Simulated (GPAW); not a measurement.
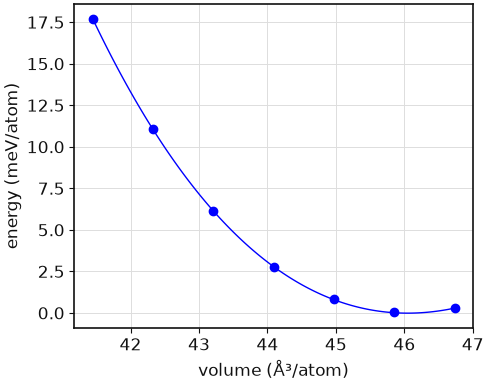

Figure. Energy against volume for KI, space group Fm-3m (No. 225).

A third-order Birch–Murnaghan fit gives V0 = 46.05 Å³/atom, B0 = 9.8 GPa and B′ = 5.6. The energy is 17.68 meV/atom at volume 41.45 Å³/atom and 0.30 meV/atom at 46.74 Å³/atom; the lowest computed point is at volume 45.85 Å³/atom (0.03 meV/atom).

Computed with GPAW 26.7.0: PAW DFT in plane waves, on a grid or in atomic orbitals, no spin polarisation; energies at scaled volumes of the given cell, shape and fractions fixed, counted from the fit's minimum, third-order Birch-Murnaghan fit. Level: BLYP with D3.

k mesh 5×5×5; occupations Fermi–Dirac; smearing width 0.05 eV; potentials PAW data sets made by gpaw setup for the functional; wave cutoff 600 eV; program settings basis pw.

Cell as given: a = 4.996 Å, b = 4.996 Å, c = 4.996 Å, α = 60.00°, β = 60.00°, γ = 60.00°; 2 atoms.

The BLYP+D3 equation of state behind this (2 atoms in its input) took 66 s of wall time on one thread of Arm Neoverse V1. The host was shared with other jobs.
